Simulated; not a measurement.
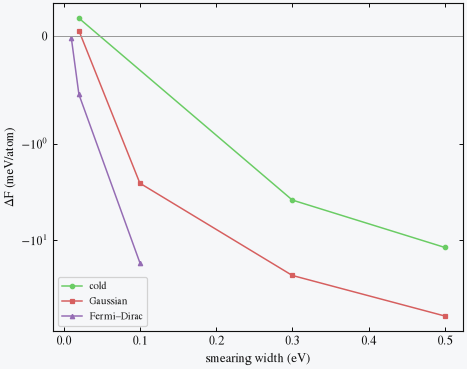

Free energy against smearing width for several smearing schemes.
The run: ZrIr (Pm-3m, 2 atoms in the cell), by the program, DFT PBE, scalar-relativistic, plane waves, PAW; cutoff 420 eV, 12×12×12 k-mesh.
ΔF is counted from the tetrahedron result.

Which schemes tolerate a large width?

Answer. Cold smearing: −12 meV/atom at 0.5 eV. Gaussian smearing: −61 meV/atom at 0.5 eV. Fermi–Dirac smearing: −17 meV/atom at 0.1 eV. Plain smearing lowers the free energy by a term of second order in the width; Methfessel–Paxton and cold smearing are built to cancel that term.

Timing: 11 timed runs behind this (PBE single point; inputs of 2 atoms) took 1.1 to 1.6 s of wall time each (median 1.2 s), on 2 threads (processor not recorded). The program was a development build.
